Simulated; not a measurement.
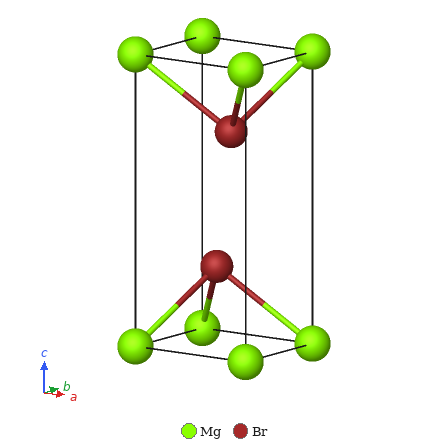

System: MgBr₂, space group P-3m1 (No. 164). The picture shows the cell.

The given structure:
```xyz
3
Lattice="3.8100 0.0000 0.0000 -1.9050 3.2996 0.0000 0.0000 0.0000 6.2600" Properties=species:S:1:pos:R:3 pbc="T T T"
Mg    0.0000    0.0000    0.0000
Br    0.0000    2.1997    1.5650
Br    1.9050    1.0999    4.6950
```

Calculation: homogeneous strain of a crystal along one Voigt pattern with engineering shear, fractional coordinates fixed, by plane-wave density functional theory with PAW datasets, free energies less that of the undisturbed cell, pressure positive in compression; scalar-relativistic. Level: PBEsol, no spin polarisation.

wave cutoff 420 eV; k mesh 9×9×4; occupations Gaussian; smearing width 0.05 eV; k shift (0, 0, 0) (mesh steps); start as given; strain pattern (0, 0, 0, 0, 0, 1) (xx yy zz yz xz xy with engineering shear).

The points at strain −0.1125, −0.0375, 0.075 and 0.15 follow from computed ones by symmetry.

Describe the result: the energy change, tensile stress summed over the strain pattern and pressure against strain. The strain takes the values −0.1500, −0.1125, −0.0750, −0.0375, 0.0000, 0.0375, 0.0750, 0.1125, 0.1312, 0.1500.

The energy rises on both sides of the starting structure, which is therefore the lowest of these points. The energy change is 38.81 meV/atom at strain −0.1500 and 38.81 meV/atom at 0.1500; the lowest computed point is at strain 0.0000 (0.00 meV/atom). The tensile stress summed over the strain pattern rises from −3.224 GPa at strain −0.1500 to 3.224 GPa at 0.1500, and changes sign near 0.000. The pressure goes from −0.182 GPa at strain −0.1500 to −0.182 GPa at 0.1500, not monotonically, with a low of −0.929 GPa at 0.0000.

| strain | energy change (meV/atom) | tensile stress summed over the strain pattern (GPa) | pressure (GPa) |
| --- | --- | --- | --- |
| −0.1500 | 38.81 | −3.224 | −0.182 |
| −0.1125 | 21.56 | −2.384 | −0.513 |
| −0.0750 | 9.50 | −1.573 | −0.746 |
| −0.0375 | 2.36 | −0.781 | −0.883 |
| 0.0000 | 0.00 | 0.000 | −0.929 |
| 0.0375 | 2.36 | 0.781 | −0.883 |
| 0.0750 | 9.50 | 1.573 | −0.746 |
| 0.1125 | 21.56 | 2.384 | −0.513 |
| 0.1312 | 29.50 | 2.799 | −0.361 |
| 0.1500 | 38.81 | 3.224 | −0.182 |

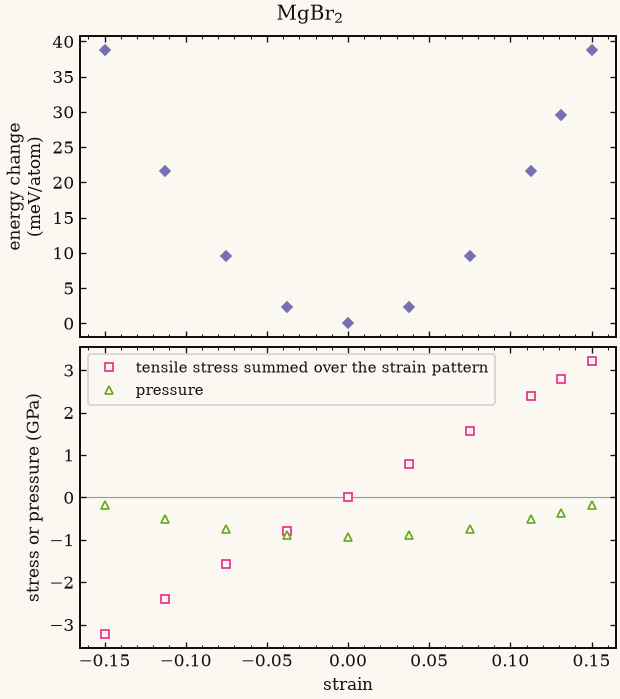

Caveats: odd k mesh can miss points on the zone edge; reference crystal is not relaxed.

Timing: 6 of the runs behind this (PBEsol single point; inputs of 3 atoms) took 2.7 to 11 s of wall time each (median 10 s), on one thread of Arm Neoverse V1 (where recorded). Launch command of the longest: `dft run input.yaml --threads 1 --pin off --max-ram 1228MiB --backend cpu --events-out ev --progress --plain --runs-dir out`. Some hosts were shared, so the times are rough. The program was a development build.
